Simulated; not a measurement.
**BaMn2P2: magnetic orders on one cell**

Aim: on the cell as deposited in COD of BaMn2P2, held fixed, start PBE from several patterns of moments and compare where they end.

Method: DFT, PBE, plane waves, PAW.

## Step 1: Starting point

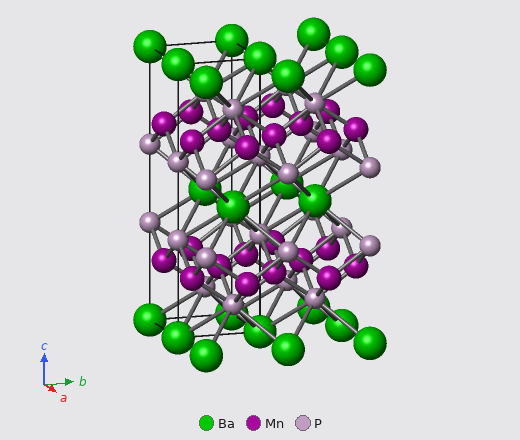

The starting structure, seen slightly off an axis (barium green, manganese purple, phosphorus pink). 2×2×1 cells are drawn. Atoms on the faces are drawn again on the opposite ones. The cell drawn here is the conventional one.

Structure file:

```
CELL_PARAMETERS angstrom
-2.01850 2.01850 6.53050
2.01850 -2.01850 6.53050
2.01850 2.01850 -6.53050
ATOMIC_POSITIONS crystal
Ba 0.00000 0.00000 0.00000
Mn 0.75000 0.25000 0.50000
Mn 0.25000 0.75000 0.50000
P 0.35700 0.35700 0.00000
P 0.64300 0.64300 0.00000
```

## Step 2: Start: parallel

The input, input.yaml:

```yaml
crystal:
  lattice:
    - [-2.0185, 2.0185, 6.5305]
    - [2.0185, -2.0185, 6.5305]
    - [2.0185, 2.0185, -6.5305]
  atoms:
    - { symbol: Ba, position: [0.0, 0.0, 0.0] }
    - { symbol: Mn, position: [0.75, 0.25, 0.5], spin: 4.5 }
    - { symbol: Mn, position: [0.25, 0.75, 0.5], spin: 4.5 }
    - { symbol: P, position: [0.357, 0.357, 0.0] }
    - { symbol: P, position: [0.643, 0.643, 0.0] }
  symmetry: { tolerance: 0.0003 }
hamiltonian:
  xc: pbe
  pseudopotentials: { kind: paw }
basis:
  ecutwfc: 420
magnetization:
  spin_polarized: true
scf:
  occupations: { method: fermi_dirac, width: 0.05 }
kpoints:
  mp_grid: { grid: [8, 8, 8], shift: [0, 0, 0] }
output:
  forces: true
  stress: true
  eigenvalues: true
  write_density: true
  write_potential: true
  elf: true
  volumetric_format: npy
```

On the command line:

```console
> dft run input.yaml --threads 2 --pin off --max-ram 5120MiB --backend cpu --events-out ev --progress --plain --runs-dir out
```

What it wrote:

```text
basis.fft_grid_basis auto: the FFT boxes are laid along the combinations [[1, -1, 0], [0, 1, 0], [1, 0, 1]] of the cell's own vectors, 5.709, 7.127 and 4.037 Å long. The dense box has 40×48×27 points. Along the cell's own vectors, as sized, it would have 48×48×48, 2.13 times as many. Of the 16 symmetry operations that the crystal satisfies within crystal.symmetry.tolerance (time reversal apart; of a slab, those that keep its plane) the dense box along the cell's own vectors carries 16, and the one as laid loses 14 of those. basis.fft_grid_basis: typed keeps the cell's own vectors: state it where this run's energies or levels are differenced outside the engine with another run's, or held beside a run that keeps those vectors. Those combinations have planes normal to reciprocal vector 3, as the cell's own vectors have. Each planar average written beside output.write_density, output.write_potential has a row for each plane of the box: 27. The volumetric files lie along those combinations, not along the cell's own vectors: a cube or XSF file states them, and fields.json those of NumPy files.
Engine: dft, x86_64-unknown-linux-gnu
Pseudopotentials: kind: paw
Pseudopotential: Ba, paw, valence charge 10, recommended cutoff 420 eV (normal), Ba.paw
Pseudopotential: Mn, paw, valence charge 15, recommended cutoff 420 eV (normal), Mn.paw
Pseudopotential: P, paw, valence charge 5, recommended cutoff 420 eV (normal), P.paw
Functional definition: PBE
  parameter kappa = 0.804
  parameter beta = 0.06672455060314922
  exchange = pbe_x(kappa = kappa, mu = beta*pi^2/3)
  correlation = pbe_c(beta = beta)
Crystal: 5 atoms, lattice volume = 106.430 Å³
Basis set: ecut = 420 eV, 2073 PW (Γ), FFT grids on a1−a2, a2, a1+a3, exchange–correlation on 80×96×54 points (8 copies of the dense FFT grid, shifted against one another)
Bands: 36, of which v1, the nominal top of the filled ones, is band 25 counted from 1 (24 counted from 0)
Symmetry: 16 space group operations
Space group: I4/mmm (ITA 139), of the structure as read, at distance tolerance 1.4e-3 Å
Magnetic group: BNS 139.531 (UNI 1191), of the structure as read, at distance tolerance 1.4e-3 Å
k-points: 59 of 512
Non-local potential: Ba, projectors of the file, l = 0: 3, l = 1: 2, l = 2: 2, l = 3: 2
Non-local potential: Mn, projectors of the file, l = 0: 3, l = 1: 2, l = 2: 3, l = 3: 1
Non-local potential: P, projectors of the file, l = 0: 2, l = 1: 2, l = 2: 2
PAW form: soft (Blöchl's): semilocal exchange-correlation on the pseudo side does not see the compensation charge
PAW one-centre angular grid: Ba, 194 points (default); XC on 64 Gauss nodes
PAW one-centre angular grid: Mn, 590 points (default); XC on 64 Gauss nodes
PAW one-centre angular grid: P, 110 points (default); XC on 64 Gauss nodes
Initial density: superposition of atomic densities (chi_scale 0.1, normalization cell, long waves kept (reshape's long-wave potential 0.04 eV rms))
Starting moments: Σ|m| = 9 μB on 2 of 5 sites
Initial wavefunctions: pseudopotential atomic-orbital guess
Functional: x = pbe(κ = 0.804, μ = 0.2195149727645171), c = pbe(β = 0.06672455060314922)
SCF iter   1: F=—  HF=-15263.126615 eV  |F-HF|=—  |Δ(HF+E_count)|=         —  Δρ=1.03e-1 (↑1.03e-1 ↓5.84e-2)  dr2=5.48e0  dr2_m=6.17e0  M=5.120 μB ∫|m|=5.816 μB  β_m=0.30  ethr=3.10e-3  ⟨swp⟩=11.7  Hψ=24800  notcnv=0
Mixer restart at iter 1: flushing history
preconditioner: auto → Kerker (q_TF=auto, 2.406 Å⁻¹)  [metal: Δε(μ)=0.013 eV  Ē_g=8.248 eV  σ=0.050 eV  W_gap=0.07  n_scr=32 (ndim 8)  ℏωp=20.4 eV  f_vac=0.000  D(μ)=4.72/eV (n_scr^D=32)]
spin=Collinear: Kerker preconditioning applied to the charge; magnetization (m = ρ↑ − ρ↓) channel mixes plain (no charge-response kernel on spin).
SCF iter   2: F=—  HF=-15260.897589 eV  |F-HF|=—  |Δ(HF+E_count)|=    2.23e0  Δρ=2.45e-2 (↑1.95e-2 ↓2.45e-2)  dr2=1.08e0  dr2_m=3.57e-1  M=6.718 μB ∫|m|=7.224 μB  β_m=0.34  ethr=3.10e-3  ⟨swp⟩=3.4  Hψ=8070  notcnv=0  defer=325
SCF iter   3: F=—  HF=-15261.179274 eV  |F-HF|=—  |Δ(HF+E_count)|=   2.82e-1  Δρ=2.31e-2 (↑1.69e-2 ↓2.31e-2)  dr2=3.86e-1  dr2_m=3.42e-1  M=6.412 μB ∫|m|=6.973 μB  β_m=0.60  ethr=2.16e-3  ⟨swp⟩=2.2  Hψ=5276  notcnv=0  defer=328
SCF iter   4: F=—  HF=-15261.778657 eV  |F-HF|=—  |Δ(HF+E_count)|=   5.99e-1  Δρ=1.80e-2 (↑1.80e-2 ↓1.31e-2)  dr2=7.82e-2  dr2_m=2.23e-1  M=5.638 μB ∫|m|=6.331 μB  β_m=0.81  ethr=7.72e-4  ⟨swp⟩=3.5  Hψ=8933  notcnv=0  defer=329
SCF iter   5: F=—  HF=-15261.721667 eV  |F-HF|=—  |Δ(HF+E_count)|=         —  Δρ=8.20e-3 (↑7.04e-3 ↓8.20e-3)  dr2=2.13e-2  dr2_m=5.56e-2  M=5.624 μB ∫|m|=6.316 μB  β_m=0.81  ethr=1.56e-4  ⟨swp⟩=3.1  Hψ=9393  notcnv=0  defer=312
Mixer restart at iter 5: flushing history
SCF iter   6: F=—  HF=-15261.730635 eV  |F-HF|=—  |Δ(HF+E_count)|=   8.97e-3  Δρ=1.06e-2 (↑1.06e-2 ↓6.45e-3)  dr2=1.57e-2  dr2_m=6.97e-2  M=5.344 μB ∫|m|=6.053 μB  β_m=0.75  ethr=4.26e-5  ⟨swp⟩=2.3  Hψ=7079  notcnv=0  defer=312
SCF iter   7: F=-15261.525374 eV  HF=-15261.769725 eV  |F-HF|=2.44e-1  |Δ(HF+E_count)|=   3.91e-2  Δρ=1.44e-2 (↑1.44e-2 ↓2.81e-3)  dr2=2.28e-1  dr2_m=3.68e-2  M=5.656 μB ∫|m|=6.332 μB  β_m=0.69  ethr=3.14e-5  ⟨swp⟩=3.3  Hψ=9434  notcnv=0  defer=312
SCF iter   8: F=-15261.726811 eV  HF=-15261.728637 eV  |F-HF|=1.83e-3  |Δ(HF+E_count)|=   4.11e-2  Δρ=5.00e-3 (↑5.00e-3 ↓4.20e-3)  dr2=1.64e-3  dr2_m=2.00e-2  M=4.987 μB ∫|m|=5.707 μB  β_m=0.77  ethr=3.14e-5  ⟨swp⟩=3.1  Hψ=9958  notcnv=0  defer=317
[... 5 lines left out ...]
SCF iter  14: F=-15261.737690 eV  HF=-15261.737699 eV  |F-HF|=8.62e-6  |Δ(HF+E_count)|=   1.90e-6  Δρ=1.97e-4 (↑1.97e-4 ↓1.18e-4)  dr2=7.32e-6  dr2_m=2.38e-5  M=4.364 μB ∫|m|=5.074 μB  β_m=0.91  ethr=6.12e-9  ⟨swp⟩=3.0  Hψ=7668  notcnv=0  defer=298
SCF iter  15: F=-15261.737695 eV  HF=-15261.737698 eV  |F-HF|=2.85e-6  |Δ(HF+E_count)|=   1.27e-6  Δρ=1.24e-4 (↑1.24e-4 ↓7.99e-5)  dr2=2.16e-6  dr2_m=9.98e-6  M=4.363 μB ∫|m|=5.073 μB  β_m=0.96  ethr=6.12e-9  ⟨swp⟩=1.8  Hψ=5707  notcnv=0  defer=298
SCF iter  16: F=-15261.737697 eV  HF=-15261.737697 eV  |F-HF|=2.73e-7  |Δ(HF+E_count)|=   6.57e-7  Δρ=4.53e-5 (↑4.53e-5 ↓3.20e-5)  dr2=2.01e-7  dr2_m=1.42e-6  M=4.361 μB ∫|m|=5.071 μB  β_m=0.98  ethr=4.32e-9  ⟨swp⟩=2.3  Hψ=7033  notcnv=0  defer=298
SCF iter  17: F=-15261.737697 eV  HF=-15261.737697 eV  |F-HF|=2.66e-8  |Δ(HF+E_count)|=   6.33e-8  Δρ=6.80e-6 (↑6.80e-6 ↓1.94e-6)  dr2=2.79e-8  dr2_m=1.78e-8  M=4.360 μB ∫|m|=5.070 μB  β_m=0.83  ethr=4.02e-10  ⟨swp⟩=2.5  Hψ=7290  notcnv=0  defer=298
SCF iter  18: F=-15261.737697 eV  HF=-15261.737697 eV  |F-HF|=5.24e-10  |Δ(HF+E_count)|=   5.67e-9  Δρ=5.94e-7 (↑2.58e-7 ↓5.94e-7)  dr2=7.72e-10  dr2_m=4.69e-11  M=4.360 μB ∫|m|=5.070 μB  ethr=5.57e-11  ⟨swp⟩=16.3  Hψ=36581  notcnv=0
SCF 1 converged in 18 iterations: F = -15261.737697 eV  dr2 = 7.72e-10
Initial density: read from a saved state, or passed on in memory by an earlier SCF of this step, an earlier step, the calling program or the single point that the run made first
Starting moments: Σ|m| = 9 μB on 2 of 5 sites; this step starts from the density that it was given
Initial wavefunctions: those read from a saved state, or passed on in memory by an earlier step or the calling program
iter 1 solved again at ethr=1.54e-12 eV; its pass at ethr=2.00e-6 eV (dr2=7.72e-10 eV) is discarded
SCF iter   1: F=—  HF=-15261.737697 eV  |F-HF|=—  |Δ(HF+E_count)|=         —  Δρ=5.94e-7 (↑2.58e-7 ↓5.94e-7)  dr2=7.72e-10  dr2_m=4.69e-11  M=4.360 μB ∫|m|=5.070 μB  ethr=1.54e-12  ⟨swp⟩=1.0  Hψ=23134  notcnv=0
preconditioner: auto → Kerker (q_TF=auto, 2.406 Å⁻¹)  [metal: Δε(μ)=0.029 eV  Ē_g=8.109 eV  σ=0.050 eV  W_gap=0.14  n_scr=32 (ndim 8)  ℏωp=20.4 eV  f_vac=0.000  D(μ)=4.15/eV (n_scr^D=32)]
spin=Collinear: Kerker preconditioning applied to the charge; magnetization (m = ρ↑ − ρ↓) channel mixes plain (no charge-response kernel on spin).
SCF iter   2: F=—  HF=-15261.805300 eV  |F-HF|=—  |Δ(HF+E_count)|=   6.76e-2  Δρ=2.27e-2 (↑2.27e-2 ↓5.91e-3)  dr2=8.96e-1  dr2_m=8.35e-2  M=5.068 μB ∫|m|=5.777 μB  ethr=2.00e-6  ⟨swp⟩=2.0  Hψ=25473  notcnv=0
SCF iter   3: F=—  HF=-15261.733340 eV  |F-HF|=—  |Δ(HF+E_count)|=   7.20e-2  Δρ=2.42e-3 (↑2.42e-3 ↓1.05e-3)  dr2=2.46e-3  dr2_m=2.72e-3  M=4.663 μB ∫|m|=5.386 μB  ethr=2.00e-6  ⟨swp⟩=2.0  Hψ=15501  notcnv=0
SCF iter   4: F=—  HF=-15261.737691 eV  |F-HF|=—  |Δ(HF+E_count)|=   4.35e-3  Δρ=8.59e-5 (↑8.59e-5 ↓6.09e-5)  dr2=9.14e-6  dr2_m=3.83e-6  M=4.367 μB ∫|m|=5.076 μB  ethr=2.00e-6  ⟨swp⟩=1.0  Hψ=10640  notcnv=0
an SCF towards Hund's moment on open shells that bore less, with the run's symmetry operations kept, reached no lower state that the run goes on to. This is no proof of a minimum
at 2 of the mixer's solves, the last at iteration 8, it left a direction of its history that read negative out of its fit and stepped the other way along it
WARN: an SCF from antiferromagnetic starting moments (0.00, -4.50, 4.50, 0.00, 0.00 Bohr magnetons, atom by atom) was not made, by what the run has read of turns of its moments that order reads lower: the deck asks for what bars it, or types moments that do (magnetization.spin_polarized, in the input reference, names some of the keys), or the run goes by scf.lower_state_search: light, the default, which as a rule tries one only behind a close that has lost an order of both signs, or on which an open d or half-filled 4f shell of a PAW file has lost a moment that was set nearer to Hund's than to what is left; or, under a Hubbard U, one that names an f shell that the input leaves bare beside given moments, or a larger moment for a shell of low spin that is given one. standard, with a start from the atoms, tries one behind each close (in a relaxation, ahead of its steps or at their end). To set out from that order, type those moments (crystal.atoms[].spin; where shells were raised to Hund's moment, beside crystal.symmetry.detect: false) under scf.lower_state_search: light. The bands of the close that named these starting moments, or of the one ahead of a search that led to it (under cold or Methfessel-Paxton smearing those of the Gaussian ahead of it) read a cost of -334.04 meV for the turn to them, carried on from a small turn (-334.04 by the pairs of d shells alone)
SCF converged after 18 iterations
Magnetization: 4.3602 μB (27.1801 up, 22.8199 down)
Absolute magnetization: 5.0714 μB (∫|ρ↑−ρ↓|, with the PAW one-centre terms)
Spin contamination: 0.2296 ħ² per cell (⟨S²⟩ above its minimum at these occupations)
Per-site moments (μB) at R_I (Å): [(-0.009176418890439712, 1.4071676597229963), (2.1852282153987654, 1.0127210174419088), (2.185228215398765, 1.0127210174419088), (-0.10718148992960629, 1.0127210174419088), (-0.10718148992960642, 1.0127210174419088)]
Free energy (F): -15261.737697 eV
Harris-Foulkes:  -15261.737697 eV  (|F-HF|=5.24e-10)
Internal energy: -15261.702578 eV  (E = F + TS)
E sigma→0 (E₀):  -15261.720138 eV
Entropy (-TS):   -0.035118 eV (-7.024 meV/atom)
Fermi energy:    10.265452 eV
--- Per-component energies (eV) ---
  E_band       = -608.835895
  E_kinetic    = 913.097477
  E_local      = -6455.081319  (includes V_loc(G=0)·N_el)
  E_nonlocal   = 609.402020
  E_hartree    = 2760.658116
  E_xc         = -516.380251
  E_vxc        = -545.507375  (∫ρ·V_xc dr)
  E_paw        = -8966.599371  (= ΣΔE_a)
  E_vpaw       = -652.065133  (= ΣTr[D̂ρ^β])
  E_aug_tail   = -0.000014  (compensation charges beyond the density's cutoff)
  E_ewald      = -3606.799236
  E_smearing   = -0.035118  (= −TS)
  E_closure    = -0.000000  (closes the sum)
  Σ components = -15261.737697   (vs F -15261.737697, Δ=0.00e0)
--- Forces (eV/Å), atoms counted from 1 ---
  atom   1  Ba     0.00000000     0.00000000     0.00000000
  atom   2  Mn     0.00000000    -0.00000000     0.00000000
  atom   3  Mn     0.00000000     0.00000000     0.00000000
  atom   4  P      0.00000000    -0.00000000    -1.43282845
  atom   5  P      0.00000000    -0.00000000     1.43282845
  max |Σ_I F_I| component: 3.90e-18 eV/Å
--- Stress (GPa, compression-positive) ---
      -12.244986       0.000000       0.000000
        0.000000     -12.244986       0.000000
        0.000000       0.000000      -7.755881
  P = ⅓ Tr σ = -10.7486 GPa (-107.486 kbar)
--- Band table (eV; the first three rows and the last of 118) ---
  k-point 0 ↑: bands = ["-70.1352", "-70.1186", "-38.9288", "-38.9101", "-38.8897", "-38.8897", "-38.8057", "-38.8057", "-17.6685", "-3.0716", "-2.6831", "-2.6831", "-1.0378", "0.5290", "5.2245", "6.4313", "6.6146", "6.6146", "7.5356", "7.5356", "7.6113", "8.5851", "8.6787", "9.1164", "9.4870", "9.4870", "10.3231", "10.7558", "11.6733", "11.7695", "11.7695", "12.7516", "13.9041", "14.1690", "14.4691", "15.2266"]
  k-point 1 ↑: bands = ["-70.1340", "-70.1199", "-38.9274", "-38.9114", "-38.8913", "-38.8763", "-38.8197", "-38.8046", "-17.6535", "-3.0072", "-2.8630", "-2.7716", "-0.7561", "0.4627", "5.4990", "6.3385", "6.5503", "6.7023", "7.0631", "7.5624", "7.7276", "8.6281", "8.6601", "8.9806", "9.2044", "9.2425", "10.3888", "10.5575", "11.0022", "11.5947", "12.3226", "13.3911", "14.1605", "14.2704", "14.9342", "14.9650"]
  k-point 2 ↑: bands = ["-70.1311", "-70.1228", "-38.9240", "-38.9147", "-38.8951", "-38.8533", "-38.8438", "-38.8017", "-17.6175", "-3.1207", "-2.9765", "-2.8659", "-0.2405", "0.3690", "5.5100", "6.1477", "6.4227", "6.9323", "6.9324", "7.4102", "7.9501", "8.4677", "8.5098", "8.6942", "8.7297", "8.9383", "10.1548", "10.4039", "10.6814", "11.0861", "13.2168", "13.5443", "13.7917", "14.4849", "14.5785", "14.7580"]
  k-point 58 ↓: bands = ["-67.6968", "-67.6784", "-36.5823", "-36.5823", "-36.4880", "-36.4880", "-36.3844", "-36.3629", "-17.6738", "-3.2213", "-2.6817", "-2.6817", "-0.4240", "-0.1412", "6.3531", "6.7172", "7.3732", "7.3732", "7.9843", "7.9843", "8.7365", "9.7097", "9.8870", "11.0259", "11.5582", "11.5582", "11.8130", "11.8185", "11.9944", "12.7615", "12.7615", "14.1547", "14.4823", "14.8954", "15.2594", "15.3414"]
```

Run time: 49 s. Hardware: 2 threads of Intel Xeon 6975P-C (Granite Rapids), shared host; peak memory 1.3 GiB.

[end of part 1 of 2]
